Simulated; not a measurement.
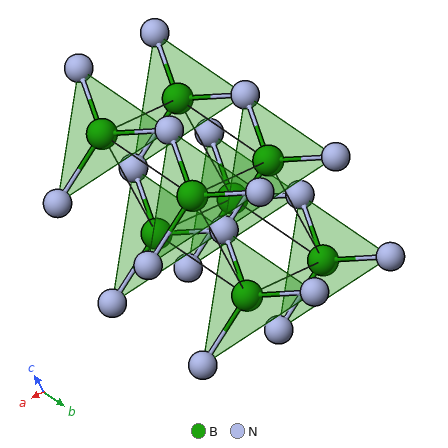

System: BN, space group Fmm2 (No. 42). The picture shows the cell.

Structure:
```
CELL_PARAMETERS angstrom
0.00000 3.47791 2.16450
1.25086 0.00000 2.16450
1.25086 3.47791 0.00000
ATOMIC_POSITIONS crystal
B 0.00008 0.00008 0.99992
N 0.66662 0.66662 0.33338
```

Computed with an electronic-structure code: proper piezoelectric stress tensor of an insulator from Berry phases at small strains, Voigt columns xx yy zz yz xz xy, Cartesian axes of the cell vectors; plane waves with PAW datasets, Γ-centred k mesh. Level: r2SCAN, no spin polarisation.

wave cutoff 500 eV; k mesh 12×12×12; occupations fixed; pressure 0 GPa; ions relaxed; strain amplitude 0.002.

Describe the result: the piezoelectric tensor e in Voigt notation.

The largest component is e33 = 0.368 C/m². Five components exceed 1 % of the largest: e15 = −0.358, e24 = −0.039, e31 = −0.356, e32 = −0.021, e33 = 0.368 C/m².

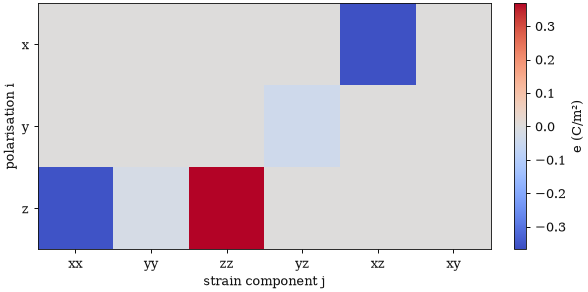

The r2SCAN elastic-constant run behind this (2 atoms in its input) took 4.5 min of wall time on one thread of AMD EPYC 9R45 (Zen 5), with a peak memory of 0.59 GiB. The host was shared with other jobs. The program was a development build.
